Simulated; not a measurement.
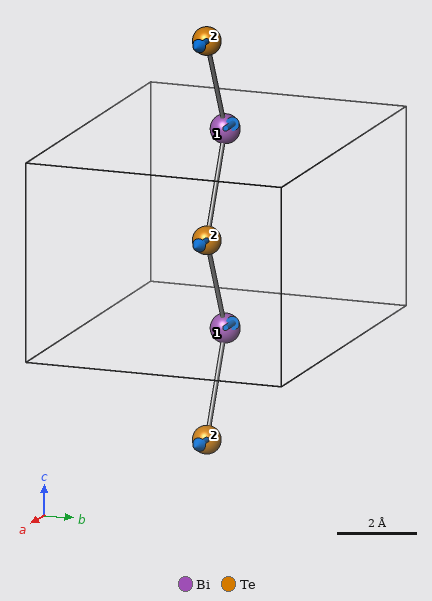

A relaxation of a wire of composition BiTe. The starting structure is drawn; blue arrows show the displacements (the part carried along by the change of the cell is left out), 3 times their true length.

The picture is a ball-and-stick view of the cell of the calculation, with the vacuum cut short, seen slightly off an axis.

Case: zigzag chain of atoms.

All numbers below come from DFT PBE, scalar-relativistic, plane waves, PAW. Settings: plane-wave cutoff 420 eV; k-point mesh 1 × 1 × 12; occupations gaussian; smearing width 0.05 eV; collinear spin; cell relaxed at fixed a, b, alpha, beta, gamma; force threshold 0.01 eV/Å; at most 45 steps.

Q: Describe the change and its energy.

A: After 7 accepted moves (8 points after the start) the energy has fallen by 0.445 eV per cell of the calculation. The largest force component goes from 0.11 to 0.0013 eV/Å. The SCF was repeated once at an unchanged geometry on a basis and grid sized afresh for the cell, which shifted the energy by 1.5 meV per cell of the calculation at most. The largest moves relative to the layer's centre, 0.29 Å, are those of Bi1 and Te2. By element the largest moves are Bi 0.29 Å, Te 0.29 Å. Along the periodic axis the drawn cell goes c 5.267 → 4.228 Å (−19.7 %). Among the contacts that change: Bi1–Te2 2.944 → 2.843 Å. Bond angles that change, for instance: Te2–Bi1–Te2 126.9° → 96.1°, Bi1–Te2–Bi1 126.9° → 96.1°. The program noted that the starting moments weren't kept. The run may lie on a higher electronic state than the lowest, so the end point isn't shown to be the ground-state structure. The run took 110 s on 2 threads of Intel(R) Xeon(R) Platinum 8259CL CPU @ 2.50GHz (Skylake/Cascade Lake) (shared host), peak memory 0.77 GiB.

Limits of the set-up: the k-point mesh is coarse for a cell with partly filled bands.
